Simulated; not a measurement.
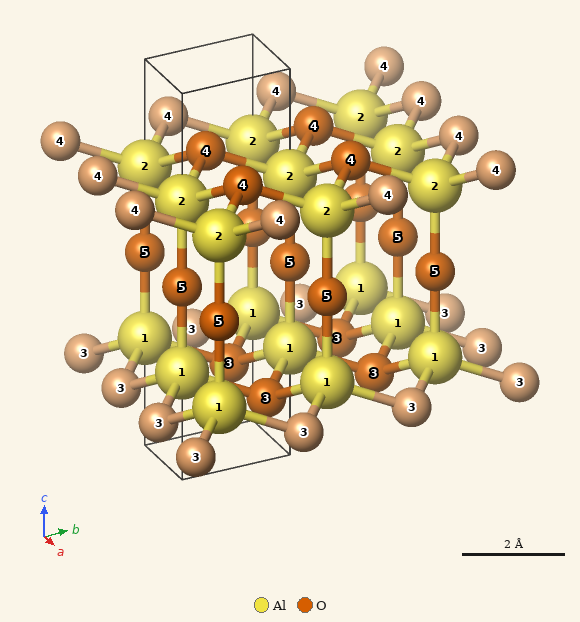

The input geometry (ball-and-stick view of the cell of the calculation, repeated 2 × 2 × 1, seen slightly off an axis; neighbours outside the cell are drawn fainter; atoms are numbered from 1 in the order of the input). Near neighbours in the crystal (not all of them lie inside the picture): Al has 4 O at 1.74 to 1.82 Å; O has 3 Al at 1.82 Å; O has 2 Al at 1.74 Å.

# Al₂O₃: single-point calculation

System: Al₂O₃ (P-3m1, 5 atoms in the cell).
Method: DFT LDA, scalar-relativistic, plane waves, PAW, no spin polarisation.

The structure derives from a Materials Project entry. It belongs to a series of runs on one base structure; here: ratio of the length along z to the lengths across it x 1.05, volume and fractional coordinates fixed. Figures and captions count atoms from 1; the log counts them from 0 in places.

### Input file
```yaml
crystal:
  lattice:
    - [2.9688049586, 0.0, 0.0]
    - [-1.4844024793, 2.571060513, 0.0]
    - [0.0, 0.0, 7.8250652405]
  atoms:
    - { symbol: Al, position: [0.0, 0.0, 0.277951] }
    - { symbol: Al, position: [0.0, 0.0, 0.722049] }
    - { symbol: O, position: [0.3333333333, 0.6666666667, 0.199454] }
    - { symbol: O, position: [0.6666666667, 0.3333333333, 0.800546] }
    - { symbol: O, position: [0.0, 0.0, 0.5] }
basis:
  ecutwfc: 420
kpoints:
  mp_grid: { grid: [12, 12, 4] }
hamiltonian:
  xc: lda
scf:
  occupations: { method: gaussian, width: 0.05 }
output:
  forces: true
  stress: true
  eigenvalues: true
  write_density: true
  write_potential: true
  elf: true
  volumetric_format: npy
```

Hardware: 1 thread of Intel Xeon @ 2.50GHz (Skylake/Cascade Lake), 189 GiB of memory available, shared host.

Launch command:
```bash
dft run input.yaml --threads 1 --pin off --max-ram 2560MiB --backend cpu --events-out ev --progress --plain --runs-dir out
```

### Output
```
Engine: dft, x86_64-unknown-linux-gnu
Pseudopotentials: kind: paw
Pseudopotential: Al, paw, valence charge 3, recommended cutoff 420 eV (normal), Al.paw
Pseudopotential: O, paw, valence charge 6, recommended cutoff 420 eV (normal), O.paw
Functional definition: SPW92
  exchange = slater_x
  correlation = pw_c
Crystal: 5 atoms, lattice volume = 59.729 Å³
Basis set: ecut = 420 eV, 1143 PW (Γ)
Bands: 17, of which v1, the nominal top of the filled ones, is band 12 counted from 1 (11 counted from 0)
Symmetry: 12 space group operations
Space group: P-3m1 (ITA 164), of the structure as read, at distance tolerance 3.9e-5 Å
k-points: 69 of 576
Non-local potential: Al, projectors of the file, l = 0: 2, l = 1: 2, l = 2: 1
Non-local potential: O, projectors of the file, l = 0: 2, l = 1: 2, l = 2: 1
PAW form: soft (Blöchl's): semilocal exchange-correlation on the pseudo side does not see the compensation charge
PAW frozen core: Al, regenerated for the run's functional, and the local potential with it (the file was generated under x = pbe(κ = 0.804, μ = 0.2195149727645171), c = pbe(β = 0.06672455060314922))
PAW frozen core: O, regenerated for the run's functional, and the local potential with it (the file was generated under x = pbe(κ = 0.804, μ = 0.2195149727645171), c = pbe(β = 0.06672455060314922))
PAW one-centre angular grid: Al, 110 points (default); XC on 64 Gauss nodes
PAW one-centre angular grid: O, 110 points (default); XC on 64 Gauss nodes
Initial density: superposition of atomic densities (neutral atoms: chi_scale 0, normalization atom), corrected by the library's trained network
Initial wavefunctions: pseudopotential atomic-orbital guess
Functional: x = slater, c = lda
SCF iter   1: F=—  HF=-2698.005599 eV  |F-HF|=—  |Δ(HF+E_count)|=         —  Δρ=1.63e-2  dr2=1.52e-1  ethr=1.77e-3  ⟨swp⟩=6.0  Hψ=6952  notcnv=0
preconditioner: auto → none  [insulator: Δε(μ)=1.566 eV  Ē_g=14.629 eV  σ=0.050 eV  W_gap=1.00  n_scr=4 (ndim 8)  ℏωp=23.5 eV  f_vac=0.060  D(μ)=0.00/eV (n_scr^D=0)  ε∞_Penn≈3.6]
SCF iter   2: F=—  HF=-2697.971743 eV  |F-HF|=—  |Δ(HF+E_count)|=   3.39e-2  Δρ=9.69e-3  dr2=3.29e-2  ethr=6.34e-4  ⟨swp⟩=2.4  Hψ=2647  notcnv=0  defer=69
SCF iter   3: F=—  HF=-2697.961570 eV  |F-HF|=—  |Δ(HF+E_count)|=   1.02e-2  Δρ=1.79e-3  dr2=8.33e-4  ethr=1.37e-4  ⟨swp⟩=2.0  Hψ=1997  notcnv=0  defer=69
SCF iter   4: F=—  HF=-2697.961245 eV  |F-HF|=—  |Δ(HF+E_count)|=   3.25e-4  Δρ=3.09e-4  dr2=5.22e-5  ethr=3.47e-6  ⟨swp⟩=2.3  Hψ=1953  notcnv=0  defer=69
SCF iter   5: F=—  HF=-2697.961233 eV  |F-HF|=—  |Δ(HF+E_count)|=   1.19e-5  Δρ=7.60e-5  dr2=3.99e-6  ethr=2.18e-7  ⟨swp⟩=2.5  Hψ=1772  notcnv=0  defer=69
SCF iter   6: F=—  HF=-2697.961233 eV  |F-HF|=—  |Δ(HF+E_count)|=   6.35e-7  Δρ=2.27e-5  dr2=1.51e-7  ethr=1.66e-8  ⟨swp⟩=2.5  Hψ=1548  notcnv=0  defer=69
SCF iter   7: F=-2697.961233 eV  HF=-2697.961233 eV  |F-HF|=4.37e-9  |Δ(HF+E_count)|=   2.81e-8  Δρ=4.58e-6  dr2=9.17e-9  ethr=4.17e-10  ⟨swp⟩=12.3  Hψ=7756  notcnv=0
SCF 1 converged in 7 iterations: F = -2697.961233 eV  dr2 = 9.17e-9
  greatest PAW one-centre occupation: 0.854 electrons in one spin orbital (limit 2), on the O atom at site 3 (counted from 0), in its partial waves of l = 0
SCF converged after 7 iterations
Free energy (F): -2697.961233 eV
Harris-Foulkes:  -2697.961233 eV  (|F-HF|=4.37e-9)
Internal energy: -2697.961233 eV  (E = F + TS)
E sigma→0 (E₀):  -2697.961233 eV
Fermi energy:    5.996989 eV
--- Per-component energies (eV) ---
  E_band       = -66.006967
  E_kinetic    = 577.314950
  E_local      = -1336.545311  (includes V_loc(G=0)·N_el)
  E_nonlocal   = 170.336233
  E_hartree    = 491.578219
  E_xc         = -297.498677
  E_vxc        = -339.983159  (∫ρ·V_xc dr)
  E_paw        = -1329.771628  (= ΣΔE_a)
  E_vpaw       = -120.295910  (= ΣTr[D̂ρ^β])
  E_aug_tail   = 0.007732  (compensation charges beyond the density's cutoff)
  E_ewald      = -973.784948
  E_core_change = 0.402198  (= ΣΔE_core)
  E_smearing   = -0.000000  (= −TS)
  E_closure    = 0.000000  (closes the sum)
  Σ components = -2697.961233   (vs F -2697.961233, Δ=0.00e0)
--- Forces (eV/Å), atoms counted from 1 ---
  atom   1  Al     0.00000000    -0.00000000     1.72276778
  atom   2  Al     0.00000000     0.00000000    -1.72276778
  atom   3  O      0.00000000     0.00000000     0.47450411
  atom   4  O      0.00000000    -0.00000000    -0.47450411
  atom   5  O      0.00000000     0.00000000     0.00000000
  max |Σ_I F_I| component: 4.44e-16 eV/Å
--- Stress (GPa, compression-positive) ---
       -2.071060       0.000000       0.000000
        0.000000      -2.071060      -0.000000
        0.000000      -0.000000     -22.873253
  P = ⅓ Tr σ = -9.0051 GPa (-90.051 kbar)
--- Band table (eV; the first three rows and the last of 69) ---
  k-point 0: bands = ["-14.9874", "-14.8446", "-11.5983", "-1.2899", "-0.1842", "0.7547", "0.7547", "0.7665", "0.7665", "2.1483", "5.1605", "5.1605", "6.8304", "8.8589", "11.6833", "14.6679", "14.7056"]
  k-point 1: bands = ["-14.9674", "-14.8665", "-11.5949", "-1.4448", "0.1601", "0.7534", "0.7534", "0.7680", "0.7680", "1.8788", "5.1605", "5.1605", "7.1344", "8.5309", "11.9942", "13.6667", "15.7356"]
  k-point 2: bands = ["-14.9183", "-14.9173", "-11.5915", "-1.5598", "0.5769", "0.7524", "0.7524", "0.7691", "0.7691", "1.5018", "5.1604", "5.1604", "7.7997", "7.8500", "12.5662", "12.9081", "16.3337"]
  k-point 68: bands = ["-13.8440", "-13.8440", "-10.9469", "-2.0634", "-1.7914", "-1.7914", "-1.5852", "1.0683", "1.0683", "1.2796", "3.3174", "3.3174", "11.0087", "11.0087", "12.4240", "14.4248", "15.2607"]
```

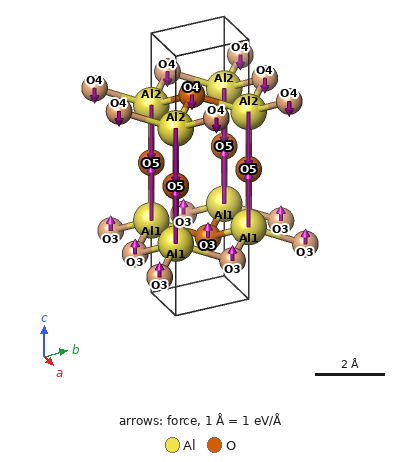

Forces on the atoms as pink arrows (ball-and-stick view of the cell of the calculation, seen slightly off an axis; neighbours outside the cell are drawn fainter; atoms are numbered from 1 in the order of the input). The largest act on Al1, Al2 (1.72 eV/Å). The geometry is not a stationary point of this energy.

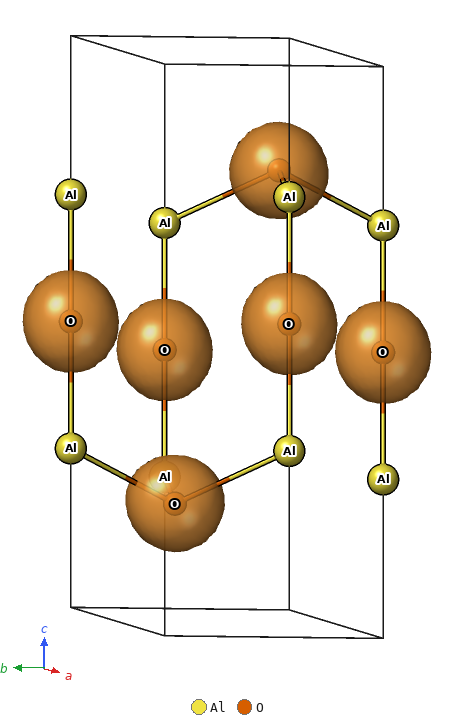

Isosurface of the valence pseudo-density at 1.5 e/Å³ (orange), seen at an oblique angle. Sticks mark near contacts. The outline is the cell set on symmetry axes. At this value the density breaks into separate islands; it holds about 50 % of the electrons treated as valence. It is pinched off along the Al–O (1.74 Å) and Al–O (1.82 Å) contacts. On the grid the lowest density along these lines, outside the cores, is 0.65 e/Å³ (Al–O, 1.74 Å) and 0.56 e/Å³ (Al–O, 1.82 Å). The fields are those of the smooth PAW valence density.

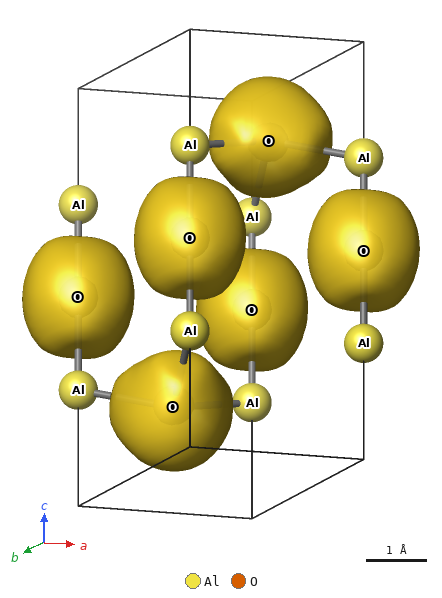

Isosurface of the ELF at 0.65 (yellow), seen at an oblique angle. Core shells and regions of very low density are left out. Sticks mark near contacts. The outline is the cell set on symmetry axes. Along the contacts the grid gives the following. Al–O (1.74 Å): the ELF is about 0.80 at the midpoint. Al–O (1.82 Å): the ELF is about 0.85 at the midpoint.

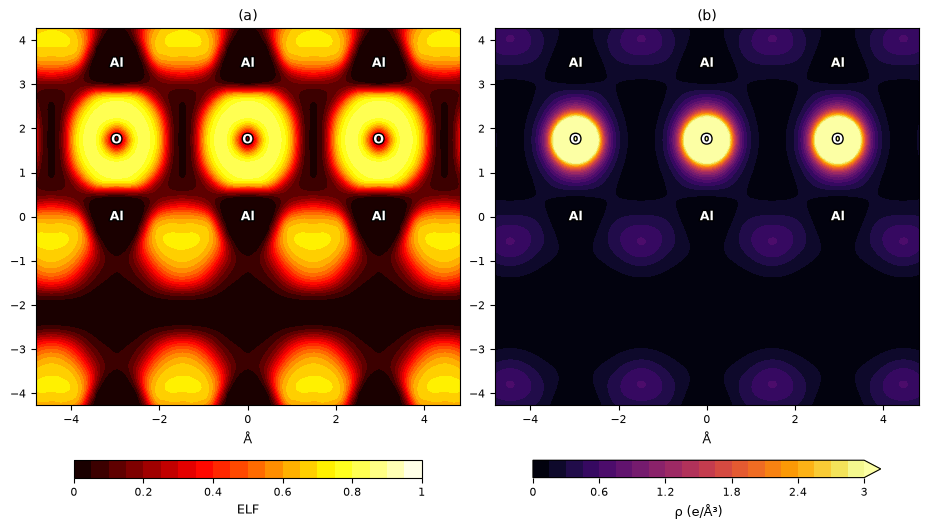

(a) electron localisation function; (b) valence electron density on the (010) plane of the conventional cell. Atoms in the plane: Al and O. Al–O (1.74 Å): ρ is about 0.81 e/Å³ halfway; the ELF is about 0.80 at the midpoint. Away from the nuclei the density in this plane falls to 0.01 e/Å³ at its lowest.

### Summary

| quantity | value |
| --- | --- |
| outcome | converged |
| space group (tolerance 0.01 Å) | P-3m1 (164) |
| electrons treated | 24 |
| free energy | −2697.9612 eV |
| Fermi energy | 5.997 eV |
| gap on the k-point mesh | 1.67 eV |
| pressure | −9.01 GPa |
| largest force (length of the vector) | 1.723 eV/Å |
| wall time | 7.5 s |
| peak memory | 0.36 GiB |
